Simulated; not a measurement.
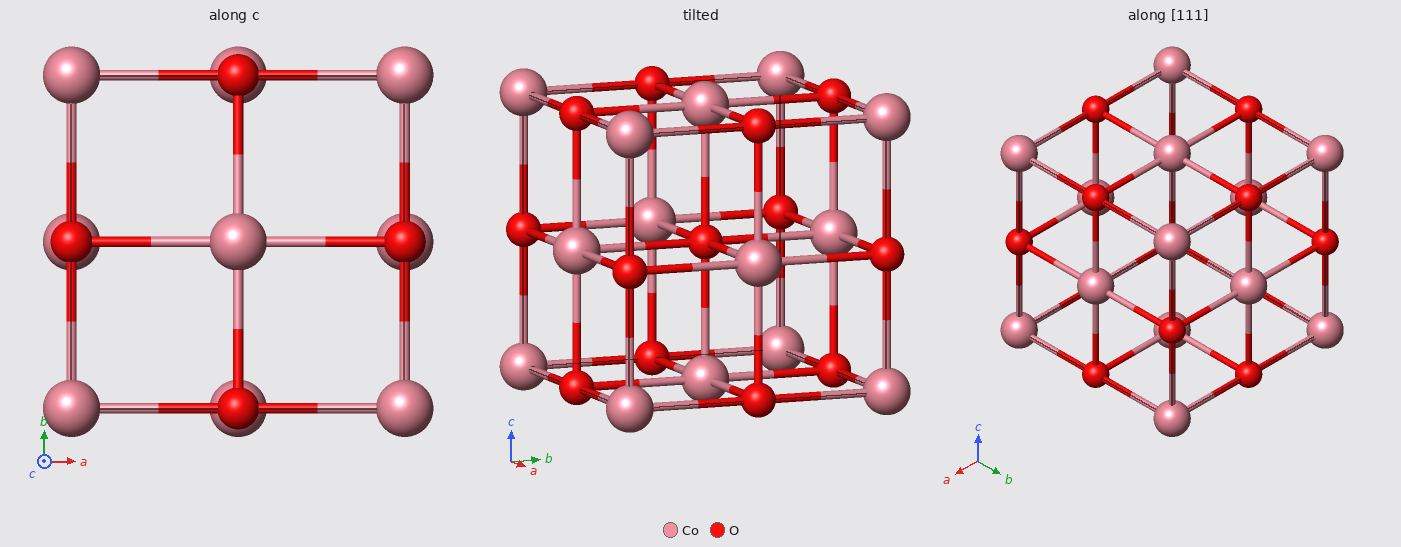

Crystal structure, ball-and-stick style, seen along the c axis, slightly off an axis and along [111]. The lines enclose the conventional unit cell; boundary atoms appear with their images.

Explain the picture.

The solid is CoO. Space group: Fm-3m (No. 225). Lattice: face-centred cubic. It belongs to the family called rock salt (NaCl type). Counting shared atoms by their share gives 4 Co, 4 O, or 8 atoms. Co is coordinated by six O in an octahedral arrangement. O is coordinated by six Co in an octahedral arrangement. The bonds build a three-dimensional framework.

Its origin is a structure as deposited in the Crystallography Open Database. The cell was then strained or its atoms displaced on purpose. The program was used for an electronic-structure calculation on it.

At this level of theory the cell isn't at rest (compressed, at 5 GPa), so its distances can differ from those at equilibrium, the more so the softer the solid.

Cost: a run of the PBE single point behind this (2 atoms in its input) needed 9.8 s (wall time) on one thread of Arm Neoverse V2. The host was shared, so the time is rough. The program was a development build.
